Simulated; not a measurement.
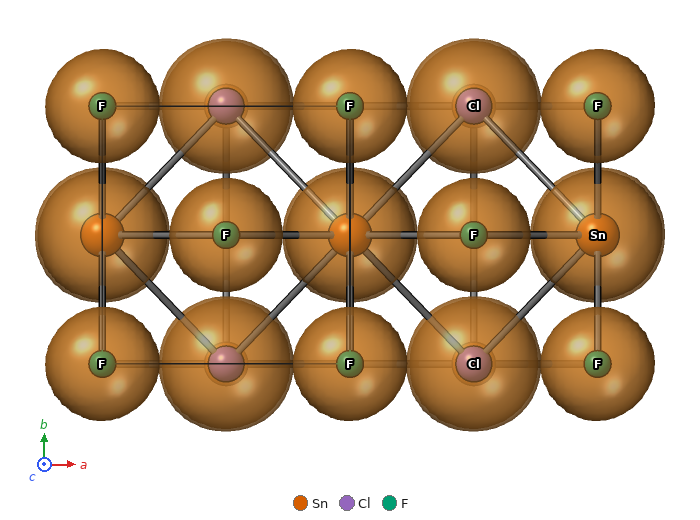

Figure. SnClF. Isosurface of the valence electron density at 0.4 e/Å³ (orange), seen along the c axis. Sticks mark near contacts.

Space group Pmmn; a cell that goes back to a database of computed crystals (as listed there, or changed since), not necessarily the ambient phase; started from the database structure prototype, which need not be the ambient phase; changed on purpose from its base cell (uniaxial y strain +4.1%).

Computed with DFT, HSE06, plane waves, PAW.

In a PAW calculation such maps are meaningful between the atoms, not at the nuclei.

Input file:

```
crystal:
  lattice:
    - [3.9880353574, 0.0, 0.0]
    - [0.0, 4.1523424141, 0.0]
    - [0.0, 0.0, 7.2691811083]
  atoms:
    - { symbol: Sn, position: [0.0, 0.5, 0.8010668729] }
    - { symbol: Sn, position: [0.5, 0.0, 0.1989331271] }
    - { symbol: Cl, position: [0.5, 0.0, 0.6587259981] }
    - { symbol: Cl, position: [0.0, 0.5, 0.3412740019] }
    - { symbol: F, position: [0.5, 0.5, -0.0014191445] }
    - { symbol: F, position: [0.0, 0.0, 0.0014191445] }
kpoints:
  mp_grid: { grid: [4, 4, 2] }
  band_path:
    path:
      - [0.0, 0.0, 0.0]
      - [0.0, 0.5, 0.0]
      - [0.5, 0.5, 0.0]
      - [0.0, 0.0, 0.5]
      - [0.0, 0.5, 0.5]
      - [0.5, 0.5, 0.5]
      - [0.0, 0.432292, -0.5]
    npoints: 1
hamiltonian:
  xc: hse06
scf:
  occupations: { method: fixed }
  n_extra_bands: 5
output:
  forces: true
  stress: true
  eigenvalues: true
  write_density: true
  write_potential: true
  elf: true
  volumetric_format: npy
```

Command:

```sh
dft run input.yaml --threads 4 --pin off --max-ram 4608MiB --backend cpu --events-out ev --progress --plain --runs-dir out
```

Below, planes, directions and counts refer to the conventional cell (a = 3.99 Å, b = 4.15 Å, c = 7.27 Å, α = 90.00°, β = 90.00°, γ = 90.00°).

Question: What does this surface tell about the bonding?

Answer: At this value the density breaks into separate islands; it holds about 80 % of the electrons treated as valence (semicore included). It bridges none of the near contacts. It is pinched off along the sampled Sn–F (2.46 Å), Sn–Cl (3.06 Å) and Sn–F (2.54 Å) contacts. On the grid the lowest density along these lines, outside the cores, is 0.25 e/Å³ (Sn–F, 2.46 Å), 0.16 e/Å³ (Sn–Cl, 3.06 Å) and 0.21 e/Å³ (Sn–F, 2.54 Å).

The HSE06 single point behind this (6 atoms in its input) needed 54 s of wall time on 4 threads of Arm Neoverse V1, with a peak memory of 1.9 GiB. The host was shared, and the program was a development build.
